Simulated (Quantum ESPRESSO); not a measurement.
**A series of single points on In**

System: In (1 atom in the cell).
Method: Kohn-Sham DFT of a periodic cell, PBE, SSSP 1.3 efficiency PBE, no spin polarisation (Quantum ESPRESSO 7.5).

The 7 runs differ only in the geometry, by an even scaling of the cell at fixed fractional positions. The structure derives from a Materials Project entry.

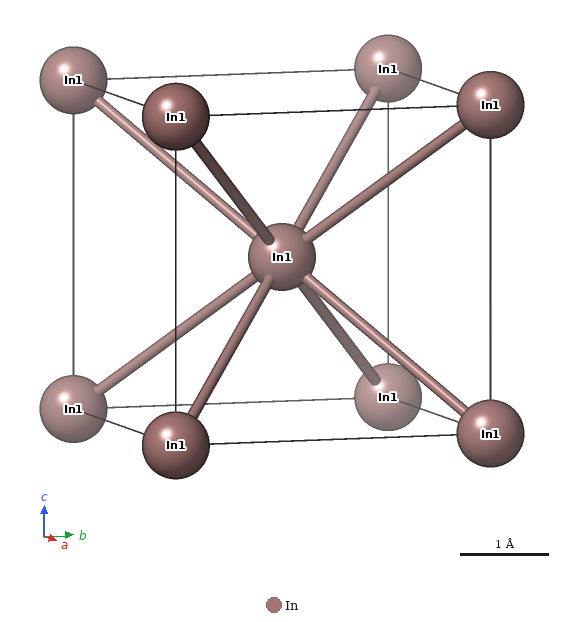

Figure 1. The structure of run 4 (ball-and-stick view of the cell 2 times as large as that of the calculation, set on its symmetry axes, seen slightly off an axis; atoms are numbered from 1 in the order of the input).

## Input of run 4
```
&CONTROL
  calculation = 'scf'
  prefix = 'pwscf'
  outdir = './tmp'
  pseudo_dir = './pseudo'
  tprnfor = .true.
  tstress = .true.
  disk_io = 'nowf'
/
&SYSTEM
  ibrav = 0
  nat = 1
  ntyp = 1
  ecutwfc = 55
  ecutrho = 440
  nbnd = 12
  occupations = 'smearing'
  smearing = 'fd'
  degauss = 0.00367493
/
&ELECTRONS
  conv_thr = 2d-10
  electron_maxstep = 120
  mixing_beta = 0.5
/
ATOMIC_SPECIES
In   114.8180 In.pbe-dn-rrkjus_psl.0.2.2.UPF
CELL_PARAMETERS angstrom
  -1.8825252400    1.8825252400    1.8825252400
   1.8825252400   -1.8825252400    1.8825252400
   1.8825252400    1.8825252400   -1.8825252400
ATOMIC_POSITIONS crystal
In     0.0000000000    0.0000000000    0.0000000000
K_POINTS automatic
10 10 10 0 0 0
```

Command:
```bash
OMP_NUM_THREADS=1 pw.x -in pw.in > pw.out
```

Lattice vectors (Å) and fractional positions of run 4:
```
  -1.882525    1.882525    1.882525
   1.882525   -1.882525    1.882525
   1.882525    1.882525   -1.882525
In  0.000000  0.000000  0.000000
```

Run 3 differs from it as follows:
```diff
-  -1.8825252400    1.8825252400    1.8825252400
-   1.8825252400   -1.8825252400    1.8825252400
-   1.8825252400    1.8825252400   -1.8825252400
+  -1.8698904617    1.8698904617    1.8698904617
+   1.8698904617   -1.8698904617    1.8698904617
+   1.8698904617    1.8698904617   -1.8698904617
```

## Results, with one run withheld

| run | volume per atom (Å³) | free energy per atom, from the lowest run given (meV) | pressure (GPa) |
| --- | --- | --- | --- |
| 1 | 25.085 | 33.82 | 4.36 |
| 2 | 25.618 | 20.94 | 3.27 |
| 3 | 26.152 | ? | ? |
| 4 | 26.686 | 5.05 | 1.46 |
| 5 | 27.220 | 1.31 | 0.69 |
| 6 | 27.753 | 0.00 | 0.00 |
| 7 | 28.287 | 0.87 | −0.62 |

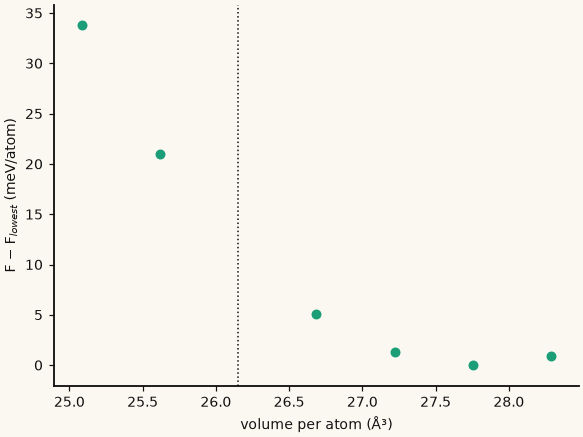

Figure 2. Free energy per atom of the runs given; the dotted line marks run 3.

Fit the runs given and predict run 3.

A cubic polynomial in V^(−2/3) (the Birch–Murnaghan form), fitted to the 6 runs given, misses them by at most 0.01 meV per atom. With x = V^(−2/3) − 0.11184 Å⁻², it reads F = 4.5725 + 3205.2 x + 5.6867e+05 x² + 2.3212e+06 x³ (meV per atom). At run 3 it gives 11.47 meV per atom, and the run itself gives 11.48. The slope of the fit gives a pressure −dF/dV of 2.37 GPa there, and the run prints 2.30 GPa. The two needn't agree exactly: the fit is approximate, and the printed stress is taken on a finite basis. The fit has its minimum at 27.799 Å³ per atom, where V d²F/dV² gives 33.4 GPa: the bulk modulus at this level, since symmetry fixes the shape and the positions.

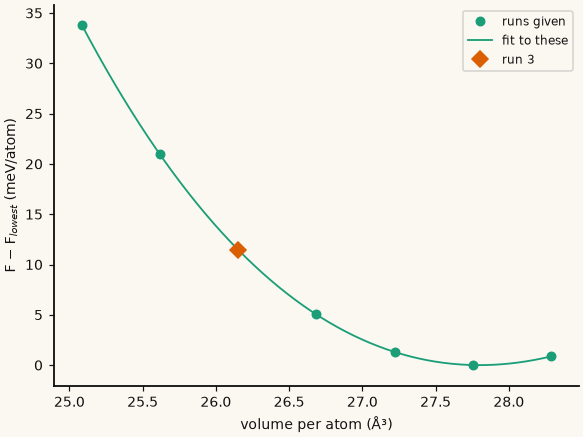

Figure 3. The fit and the withheld run.

## Some lines of the output (run 3)
```
[...]
     number of k points=    47  Fermi-Dirac smearing, width (Ry)=  0.0037
     total energy              =    -144.84023949 Ry
     total energy              =    -144.84109578 Ry
     total energy              =    -144.84120310 Ry
     total energy              =    -144.84120542 Ry
     total energy              =    -144.84121125 Ry
     total energy              =    -144.84121179 Ry
     total energy              =    -144.84121180 Ry
     total energy              =    -144.84121181 Ry
     the Fermi energy is     9.9904 ev
!    total energy              =    -144.84121181 Ry
     The total energy is F=E-TS. E is the sum of the following terms:
     Computing stress (Cartesian axis) and pressure
          total   stress  (Ry/bohr**3)                   (kbar)     P=       23.05
```

Time and hardware: 6 timed runs behind this (PBE single point) needed 13 to 16 s of wall time each (median 15 s), on one thread of Arm Neoverse V2. The hosts were shared with other jobs.
